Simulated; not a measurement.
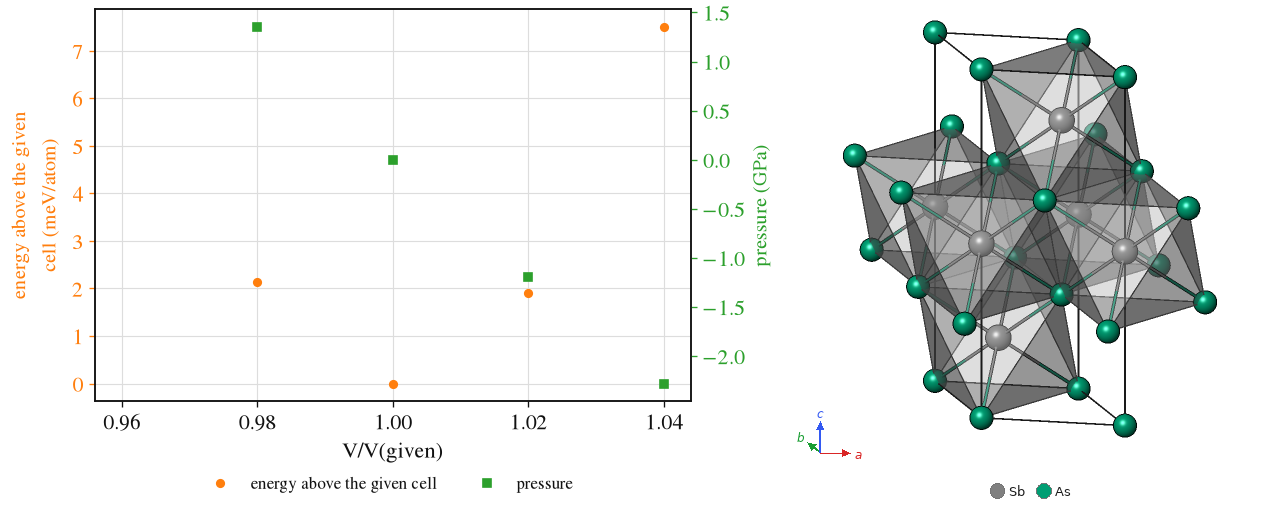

The picture above shows the energy above the given cell and pressure against V/V(given) for SbAs, space group R-3m (No. 166). The conventional cell is drawn beside the plot.

Cell as given: a = 4.176 Å, b = 4.176 Å, c = 4.176 Å, α = 59.65°, β = 59.65°, γ = 59.65°; 2 atoms.

How it was computed, with an electronic-structure code: plane-wave density functional theory, PAW datasets, Gaussian smearing 0.05 eV: equation of state, the given zero-pressure cell scaled in volume with shape and atoms relaxed (as far as symmetry leaves them free). Level: RPBE, no spin polarisation. The state reached is without moments.

```tsv
setting	value
exact exchange fraction	0
fraction rule	fixed
exchange screening	0 1/Å
wave cutoff	420 eV
k mesh	8×8×8
```

V(given) is 25.55 Å³/atom.

The point at V/V(given) 0.96 is left out of the plot. What does the calculation give there?

```csv
V/V(given),energy above the given cell (meV/atom),pressure (GPa)
0.96,8.83,2.85
```

Note: no spin-orbit coupling, which matters for these elements.

Time and hardware: 5 of the runs behind this (RPBE fixed-volume relaxation; inputs of 2 atoms) took 2.2 to 3.1 s of wall time each (median 2.2 s), on 4 threads of Arm Neoverse V1. The hosts were shared, and the program was a development build.
